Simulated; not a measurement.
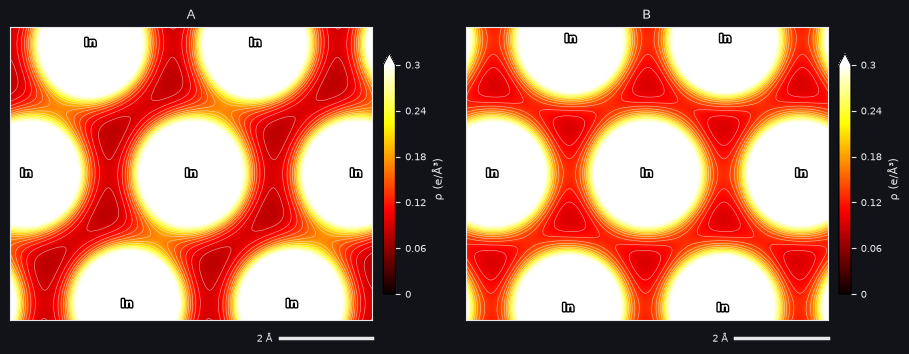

In. The valence charge density (pseudo) of two cells that differ in size and shape, on the (100) plane of each (indices in the axes of the calculation cell), at one length scale and on one colour scale; one has 26.5 and the other 27.5 Å³ an atom.

Theory: DFT LDA, scalar-relativistic, plane waves, PAW.

Core electrons are frozen (PAW), and the valence fields are smoothed inside the atomic spheres.

Q: Which panel shows the smaller cell, and what does the compression change?

A: Panel B is the smaller cell, by 4 % in volume. From the larger cell to the smaller, the shortest In–In contact goes from 3.14 to 3.34 Å, and the density at its midpoint from 0.17 to 0.13 e/Å³, the ELF there from 0.35 to 0.25; the pressure goes from −3.8 to −3.0 GPa.

Timing: of two timed runs behind this (LDA single point), the shorter needed 30 s of wall time and the longer 32 s, on one thread of Arm Neoverse N1. The hosts were shared, and the program was a development build.
